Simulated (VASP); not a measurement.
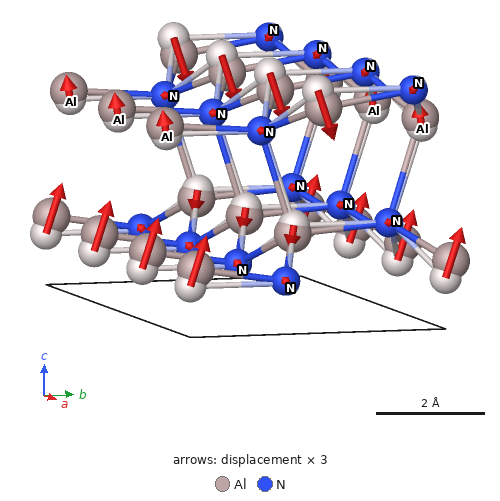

A relaxation of a slab of composition AlN. The starting structure is drawn faded, the final one solid; red arrows show the displacements, 3 times their true length.

Style: ball-and-stick. Shown: the 3 × 1 repeat of the cell, outlined in the plane, without the vacuum, slightly off an axis.

The run lets the atoms move in a fixed cell.

All numbers below come from VASP, Kohn-Sham DFT of a periodic cell, PBEsol, VASP PAW PBE potentials, recommended.

The input:
```
SYSTEM = AlN
ALGO = Normal
DIPOL = 0.5 0.5 0.500
EDIFF = 1E-6
EDIFFG = -0.015
ENCUT = 520
GGA = PS
IBRION = 2
IDIPOL = 3
ISIF = 2
ISMEAR = 0
KPAR = 8
LASPH = .TRUE.
LCHARG = .FALSE.
LDIPOL = .TRUE.
LREAL = .FALSE.
LWAVE = .FALSE.
NELM = 60
NSW = 100
PREC = Accurate
SIGMA = 0.05
```

Launched with:
```bash
cat potpaw_PBE.64/Al/POTCAR potpaw_PBE.64/N/POTCAR > POTCAR
mpirun -np 8 vasp_std > vasp.out
```

Q: What did the optimiser do to the structure, and how much energy did it gain?

A: The energy falls by 1.146 eV per cell of the calculation in 20 geometry steps. Largest force component: 2.1 eV/Å at the start, 0.012 eV/Å at the end. The largest moves relative to the structure's centre, 0.33 Å, are those of Al atoms. Largest moves by element: Al 0.33 Å, N 0.05 Å. The cell doesn't change. Some distances before and after: Al–N 1.894 → 2.053 Å, Al–N 1.893 → 1.774 Å, Al–N 1.894 → 1.813 Å, Al–N 1.893 → 1.879 Å. Among the angles between lasting bonds that change: Al–N–Al 110.5° → 100.3°, N–Al–N 108.4° → 117.1°, N–Al–N 110.5° → 118.3°.

The PBEsol relaxation behind this (8 atoms in its input) needed 7.3 min (wall time) on 8 MPI ranks of AMD EPYC 7R13 (Zen 3). The host was shared with other jobs, which can slow a run.
